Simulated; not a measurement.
```
Al Ga N
1.0
     4.25798   -4.25798    0.00000
     0.00000    4.25798   -4.25798
     4.52411    4.52411    4.52411
Al Ga N
3 9 12
Direct
  0.00000 0.00000 0.00000
  0.66667 0.33333 0.33333
  0.33333 0.66667 0.66667
  0.50000 0.00000 0.00000
  0.16667 0.33333 0.33333
  0.83333 0.66667 0.66667
  0.50000 0.50000 0.00000
  0.16667 0.83333 0.33333
  0.83333 0.16667 0.66667
  0.00000 0.50000 0.00000
  0.66667 0.83333 0.33333
  0.33333 0.16667 0.66667
  0.50385 0.00771 0.25193
  0.17052 0.34104 0.58526
  0.83719 0.67437 0.91859
  0.50385 0.49615 0.25193
  0.17052 0.82948 0.58526
  0.83719 0.16281 0.91859
  0.99229 0.49615 0.25193
  0.65896 0.82948 0.58526
  0.32563 0.16281 0.91859
  0.00000 0.00000 0.24422
  0.66667 0.33333 0.57755
  0.33333 0.66667 0.91089
```

Space group R3m; a point of a scan over the structure, not its minimum; a cell that goes back to a database of computed crystals (as listed there, or changed since), not necessarily the ambient phase; not relaxed (largest force 0.9 eV/Å); computed pressure about 27 GPa in this cell; PAW files of the earlier set (soft_1).

Theory: DFT PBE, scalar-relativistic, plane waves, PAW.

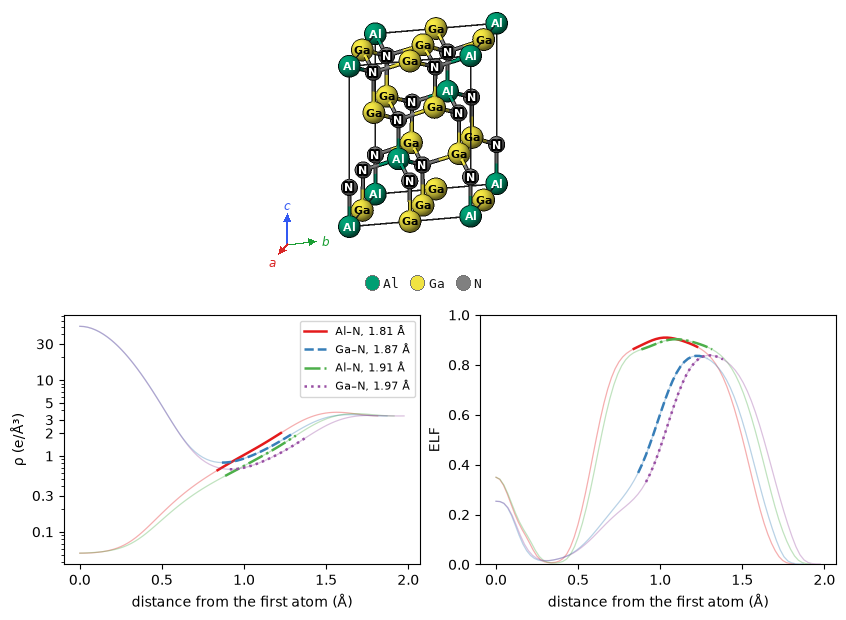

AlGa$_{3}$N$_{4}$. Valence charge density (pseudo) and ELF along straight lines between neighbouring atoms. Thin, pale parts lie inside the atomic spheres. The structure is drawn too.

Core electrons are frozen (PAW), and the valence fields are smoothed inside the atomic spheres.

### Compare the contacts.

Al–N (1.81 Å): the density is about 0.79 e/Å³ at the midpoint; the ELF peaks at about 0.90 between the atoms: a polar covalent bond.
Ga–N (1.87 Å): ρ is about 0.85 e/Å³ halfway; the ELF peaks at about 0.85 in the valence shell of N, 0.7 Å from its nucleus, and is about 0.50 at the midpoint.
Al–N (1.91 Å): ρ is about 0.66 e/Å³ halfway; the ELF peaks at about 0.90 between the atoms; a shared but strongly polarised pair.
Ga–N (1.97 Å): ρ at the midpoint is about 0.69 e/Å³; the ELF peaks at about 0.85 in the valence shell of N, 0.7 Å from its nucleus, and is about 0.45 at the midpoint.

The PBE single point behind this (8 atoms in its input) took 41 s (wall time) on 2 threads of Arm Neoverse N1, with a peak memory of 0.49 GiB. Command: `dft run input.yaml --threads 2 --pin off --max-ram 4096MiB --backend cpu --events-out ev --progress --plain --runs-dir out`. The host was shared with other jobs. The program was a development build.
